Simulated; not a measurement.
System: Cu₃Au, space group Pm-3m (No. 221).

Structure:
```xyz
4
Lattice="3.7400 0.0000 0.0000 0.0000 3.7400 0.0000 0.0000 0.0000 3.7400" Properties=species:S:1:pos:R:3 pbc="T T T"
Cu    0.0000    1.8700    1.8700
Cu    1.8700    0.0000    1.8700
Cu    1.8700    1.8700    0.0000
Au    0.0000    0.0000    0.0000
```

Calculation: periodic Kohn-Sham DFT of a crystal at fixed atoms, scaled to the stated factor times the given cell; pressure positive in compression. Level: LDA, no spin-orbit coupling.

```tsv
setting	value
method	all-electron PAW
relativity	scalar
k mesh	9×9×9
occupations	Fermi–Dirac
smearing width	0.08 eV
nucleus	Gaussian
```

V(given) is 13.08 Å³/atom.

Predict the pressure and largest field gradient Vzz against V/V(given). The V/V(given) takes the values 0.94, 0.98, 1.00, 1.01, 1.04.

The pressure falls from 1.3 GPa at V/V(given) 0.94 to −14.1 GPa at 1.04, and changes sign near 0.95. The largest field gradient Vzz falls from 1.830 1e21 V/m² at V/V(given) 0.94 to 1.539 1e21 V/m² at 1.04. The volume at zero pressure from a fit of the pressures is 12.4 Å³/atom. The bulk modulus from that fit is 189 GPa.

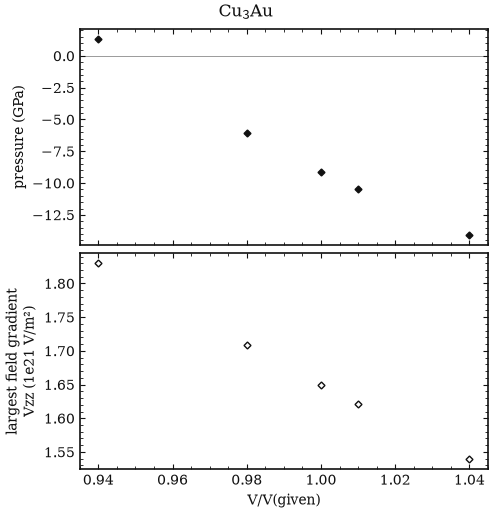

Note: field gradient without spin-orbit coupling on heavy atoms; no gap: field gradients move with the k mesh; no spin-orbit coupling on heavy atoms.

Time and hardware: 5 timed runs behind this (inputs of 4 atoms) needed 17 to 39 s of wall time each (median 19 s), on one thread of Arm Neoverse V2. Launch command: `dft run input.yaml --threads 1 --pin off --max-ram 4096MiB --backend cpu --events-out ev --progress --plain --runs-dir out`. The hosts were shared, and the program was a development build.
